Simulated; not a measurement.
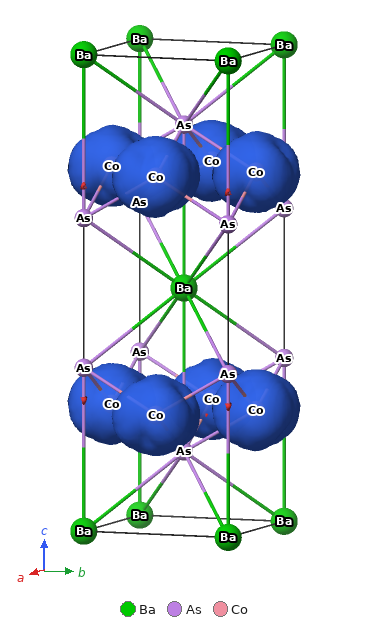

BaCo₂As₂. Isosurfaces of the spin density at +0.005 (blue) and −0.005 e/Å³ (red), seen slightly off an axis. Sticks mark near contacts.

Space group I4/mmm; a structure from a database of computed crystals, not necessarily the ambient phase; computed pressure about −6 GPa in this cell; spin-polarised.

These are results of Kohn-Sham DFT of a periodic cell, LDA, built-in PAW, not measurements.

In a PAW calculation such maps are meaningful between the atoms, not at the nuclei.

```
Ba As Co
1.0
     4.00194    0.00000    0.00000
     0.00000    4.00194    0.00000
     0.00000    0.00000   12.39121
Ba As Co
2 4 4
Direct
  0.00000 0.00000 0.00000
  0.50000 0.50000 0.50000
  0.00000 0.00000 0.34292
  0.50000 0.50000 0.84292
  0.50000 0.50000 0.15708
  0.00000 0.00000 0.65708
  0.50000 0.00000 0.25000
  0.00000 0.50000 0.75000
  0.00000 0.50000 0.25000
  0.50000 0.00000 0.75000
```

Which atoms carry the moments, and with what signs?

Answer. The spin density sits on Co: +0.5 μB (×4) in one cell of 10 atoms: parallel moments (a ferromagnetic arrangement) in this solution. The cell of the calculation (5 atoms) carries 1.0 μB of net spin moment.

The LDA band structure behind this (5 atoms in its input) took 59 s on 2 threads of Intel Xeon Platinum 8375C (Ice Lake), with a peak memory of 0.93 GiB. Launch command: `dft run input.yaml --threads 2 --pin off --max-ram 5632MiB --backend cpu --events-out ev --progress --plain --runs-dir out`. The host was shared, so the time is rough. The program was a development build.
